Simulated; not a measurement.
## Geometry relaxation of InGaAs2 (part 2 of 2)

Continued. System: InGaAs2 (4 atoms in the cell). Method: DFT r2SCAN, scalar-relativistic, plane waves, PAW, no spin polarisation; cutoff 500 eV, 8×8×6 k-mesh, Gaussian smearing of 0.01 eV. The structure derives from a Materials Project entry. It belongs to a series of runs on one base structure; here: uniaxial strain along c, a, b and atoms relaxed: +3.0 %.

Geometry of the input (Å; fractional positions):
```
4.1221  0.0000  0.0000
0.0000  4.1221  0.0000
0.0000  0.0000  6.1000
In 0.0000  0.0000  0.5000
Ga 0.5000  0.5000  0.0000
As 0.5000  0.0000  0.7698
As 0.0000  0.5000  0.2302
```

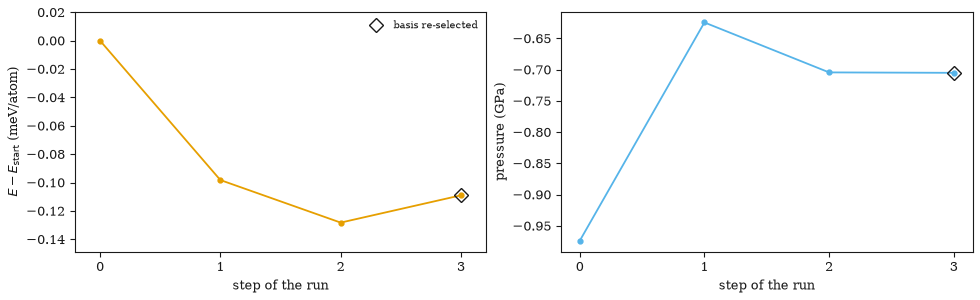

*Progress of the relaxation, step by step (the first geometry is step 0 here and step 1 in the log).*

The atoms keep their places relative to the cell (all moves are under 0.005 Å). Over 2 geometry steps the energy falls by 0.1 meV per atom. The largest force component goes from 0.013 to 0.0048 eV/Å. Pressure: −0.97 GPa at the start and −0.71 GPa at the end. A last SCF at the same geometry on a re-selected plane-wave basis shifts the energy by +0.0 meV per atom.

```
basis re-selected at this cell: Δ(F+E_penalty+E_count) = +7.727e-5 eV, ΔP = -0.001 GPa vs the last step (what re-selecting the basis moved, of the pressure what is left beyond the Pulay correction that the steps carried, after the strain that the cell walked since its last selection, with what the two solves' SCF thresholds leave and, on support functions, any second-order correction that the steps lacked; it is no measure of the basis error at this ecutwfc). The dense FFT grid was sized anew with the basis: this SCF ran on 30×30×45 points, the steps before it on 32×32×45, so part of this shift can come from that change (see relax.cell in the input reference). This SCF's stress stands 7.39e-3 GPa from its target on what of the cell is left free (relax.cell.stress_tol is 1.50e-2 GPa) and its largest allowed force component is 4.76e-3 eV/Å (relax.f_tol is 8.00e-3 eV/Å): within both
SCF converged after 7 iterations
Free energy (F): -19132.819139 eV
Harris-Foulkes:  -19132.819139 eV  (|F-HF|=0.00e0)
Internal energy: -19132.819139 eV  (E = F + TS)
E sigma→0 (E₀):  -19132.819139 eV
Fermi energy:    7.614537 eV
--- Per-component energies (eV) ---
  E_band       = -679.223858
  E_kinetic    = 563.692294
  E_local      = -7315.268204  (includes V_loc(G=0)·N_el)
  E_nonlocal   = -544.797674
  E_hartree    = 3616.005245
  E_xc         = -410.791623
  E_vxc        = -333.636402  (∫ρ·V_xc dr)
  E_paw        = -9885.375544  (= ΣΔE_a)
  E_vpaw       = -300.479239  (= ΣTr[D̂ρ^β])
  E_aug_tail   = -0.000050  (compensation charges beyond the density's cutoff)
  E_vtau       = 19.254991  (kinetic-family band-sum trace: ∫τ·v_τ [+ j·A + Jᵃ·Aᵃ] dr)
  E_ewald      = -5153.681246
  E_core_change = -2.602340  (= ΣΔE_core)
  E_smearing   = -0.000000  (= −TS)
  E_closure    = 0.000000  (closes the sum)
  Σ components = -19132.819139   (vs F -19132.819139, Δ=0.00e0)
--- Forces (eV/Å), atoms counted from 1 ---
  atom   1  In    -0.00000000    -0.00000000     0.00000000
  atom   2  Ga    -0.00000000    -0.00000000     0.00000000
  atom   3  As     0.00000000     0.00000000    -0.00475757
  atom   4  As     0.00000000     0.00000000     0.00475757
  max |Σ_I F_I| component: 2.29e-16 eV/Å
--- Stress (GPa, compression-positive) ---
        0.007390       0.000000       0.000000
        0.000000       0.007390       0.000000
        0.000000       0.000000      -2.130005
  P = ⅓ Tr σ = -0.7051 GPa (-7.051 kbar)
--- Band table (eV; the first three rows and the last of 60) ---
  k-point 0: bands = ["-28.2549", "-28.2549", "-28.2495", "-28.2494", "-28.2443", "-28.2443", "-28.2356", "-28.2353", "-28.2322", "-28.2315", "-7.8711", "-7.7924", "-7.7924", "-7.7497", "-7.7264", "-7.5281", "-7.3800", "-7.3800", "-7.3114", "-7.3060", "-5.1321", "-2.9842", "0.9293", "5.0609", "5.0609", "7.1641", "7.5362", "7.5362", "7.6925", "9.4596", "9.8572", "11.5694", "11.5694", "11.7066"]
  k-point 1: bands = ["-28.2549", "-28.2549", "-28.2495", "-28.2494", "-28.2443", "-28.2443", "-28.2356", "-28.2353", "-28.2321", "-28.2315", "-7.8693", "-7.7919", "-7.7919", "-7.7496", "-7.7264", "-7.5341", "-7.3807", "-7.3807", "-7.3103", "-7.3060", "-5.0377", "-3.2177", "1.2955", "5.1586", "5.1586", "6.0144", "7.2717", "7.2717", "8.7788", "9.4815", "10.0719", "11.4203", "11.9740", "11.9740"]
  k-point 2: bands = ["-28.2549", "-28.2549", "-28.2495", "-28.2494", "-28.2443", "-28.2443", "-28.2356", "-28.2353", "-28.2321", "-28.2316", "-7.8658", "-7.7911", "-7.7911", "-7.7493", "-7.7263", "-7.5458", "-7.3821", "-7.3821", "-7.3082", "-7.3060", "-4.7704", "-3.7176", "2.1947", "4.6605", "5.4278", "5.4278", "6.7270", "6.7270", "9.6138", "9.7629", "10.5547", "10.9798", "12.9458", "12.9458"]
  k-point 59: bands = ["-28.2558", "-28.2547", "-28.2482", "-28.2482", "-28.2448", "-28.2442", "-28.2343", "-28.2343", "-28.2323", "-28.2323", "-7.8550", "-7.8550", "-7.7684", "-7.7436", "-7.7355", "-7.4844", "-7.4844", "-7.3516", "-7.3407", "-7.2767", "-2.8030", "-2.8030", "0.7302", "1.9494", "4.1932", "4.2331", "4.3789", "4.3789", "11.7438", "11.8077", "11.9884", "11.9884", "12.5938", "12.5938"]
--- Relaxed structure (3 steps of the walk, 3 accepted, 1 SCFs on fresh bases) ---
  F+E_penalty+E_count = -19132.81913903 eV   max|allowed force component| = 4.758e-3 eV/Å   (the final SCF, on the basis selected at the relaxed cell)
  cell:  # Å, volume = 103.1829 Å³
    - [4.112822036075776, 0.0, 3.650653983607737e-127]
    - [0.0, 4.112822036075776, 0.0]
    - [5.402273151963965e-127, 0.0, 6.0999717056]
  atoms:
    - { symbol: In, position: [1.284846443449275e-34, 0.0, 0.5000000000000001] }
    - { symbol: Ga, position: [0.5, 0.5, 0.0] }
    - { symbol: As, position: [0.5, 0.0, 0.7697363917132598] }
    - { symbol: As, position: [1.7520633319762843e-34, 0.5, 0.2302636082867401] }
```

**Trajectory as extended XYZ (Å, eV, eV/Å), 4 frames, from step=1 to step=4**
```
4
Lattice="4.1221 0.0000 0.0000 0.0000 4.1221 0.0000 0.0000 0.0000 6.1000" Properties=species:S:1:pos:R:3:forces:R:3 step=1 energy=-19132.81870 pressure_GPa=-0.97
In    0.0000    0.0000    3.0500    0.0000   0.0000   0.0000
Ga    2.0611    2.0611    0.0000    0.0000   0.0000   0.0000
As    2.0611    0.0000    4.6958    0.0000   0.0000  -0.0130
As    0.0000    2.0611    1.4042    0.0000   0.0000   0.0130
4
Lattice="4.1104 0.0000 0.0000 0.0000 4.1104 0.0000 0.0000 0.0000 6.1000" Properties=species:S:1:pos:R:3:forces:R:3 step=2 energy=-19132.81910 pressure_GPa=-0.62
In    0.0000    0.0000    3.0500    0.0000   0.0000   0.0000
Ga    2.0552    2.0552    0.0000    0.0000   0.0000   0.0000
As    2.0552    0.0000    4.6921    0.0000   0.0000   0.0350
As    0.0000    2.0552    1.4079    0.0000   0.0000  -0.0350
4
Lattice="4.1128 0.0000 0.0000 0.0000 4.1128 0.0000 0.0000 0.0000 6.1000" Properties=species:S:1:pos:R:3:forces:R:3 step=3 energy=-19132.81922 pressure_GPa=-0.70
In    0.0000    0.0000    3.0500    0.0000   0.0000   0.0000
Ga    2.0564    2.0564    0.0000    0.0000   0.0000   0.0000
As    2.0564    0.0000    4.6954    0.0000   0.0000  -0.0048
As    0.0000    2.0564    1.4046    0.0000   0.0000   0.0048
4
Lattice="4.1128 0.0000 0.0000 0.0000 4.1128 0.0000 0.0000 0.0000 6.1000" Properties=species:S:1:pos:R:3:forces:R:3 step=4 energy=-19132.81914 pressure_GPa=-0.71
In    0.0000    0.0000    3.0500    0.0000   0.0000   0.0000
Ga    2.0564    2.0564    0.0000    0.0000   0.0000   0.0000
As    2.0564    0.0000    4.6954    0.0000   0.0000  -0.0048
As    0.0000    2.0564    1.4046    0.0000   0.0000   0.0048
```

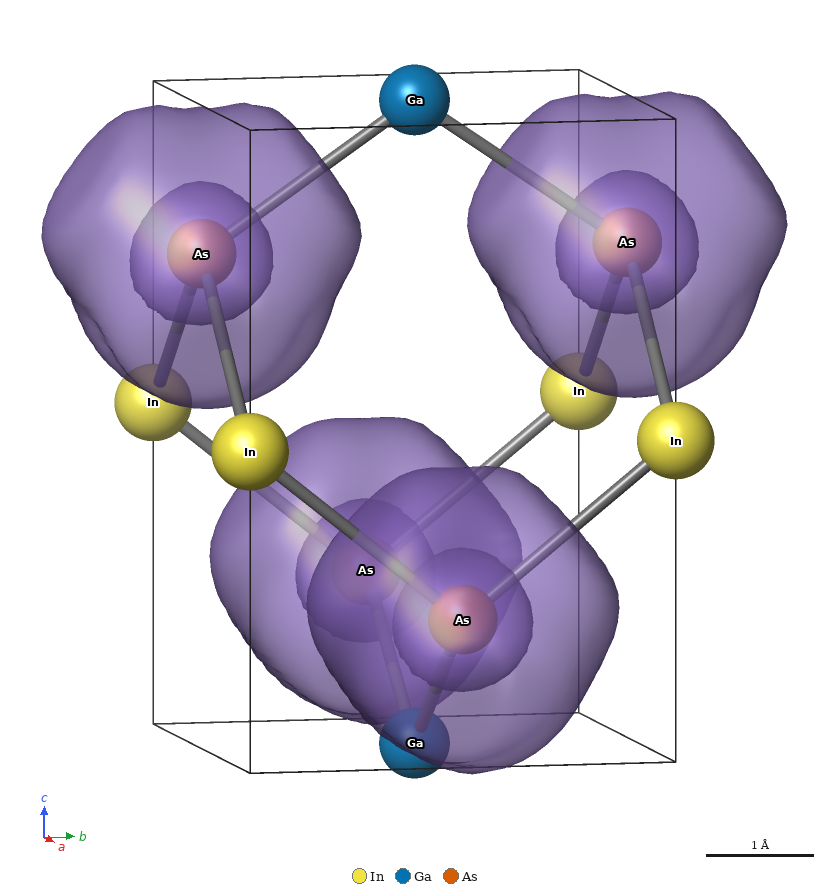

*Isosurface of the ELF at 0.55 (purple), seen slightly off an axis. Core shells and regions of very low density are left out. Sticks mark near contacts. The outline is the cell set on symmetry axes.*

Values along some short contacts: Ga–As (2.49 Å): the ELF peaks at about 0.80 between the atoms, which marks a shared electron pair. In–As (2.63 Å): the ELF peaks at about 0.75 between the atoms, which marks a covalent bond. The plotted fields are those of the smooth pseudo-waves, so they aren't physical inside the PAW spheres.

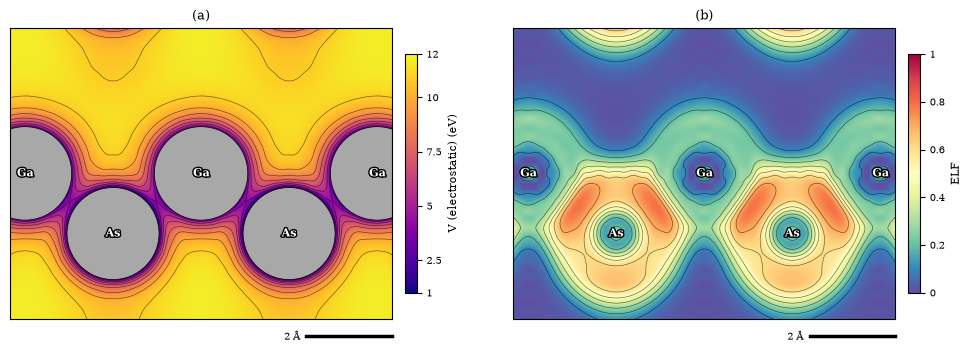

*(a) electrostatic potential energy of an electron; (b) electron localisation function on the (100) plane of the conventional cell. Grey discs, where drawn, cover atomic cores.*

The section cuts through Ga and As sites. Ga–As (2.49 Å): the ELF peaks at about 0.80 between the atoms, which marks localised, shared-pair bonding. Outside the cores the potential energy rises away from the atoms and is highest about 2.5 Å from the nearest atoms; outside the discs it spans about 10 eV, and its zero is arbitrary.

The r2SCAN cell relaxation behind this (4 atoms in its input) needed 2.5 min of wall time on one thread of Intel Xeon Platinum 8375C (Ice Lake), with a peak memory of 0.71 GiB. Launch command: `dft run input.yaml --threads 1 --pin off --max-ram 2560MiB --backend cpu --events-out ev --progress --plain --runs-dir out`. The host was shared, and the program was a development build.
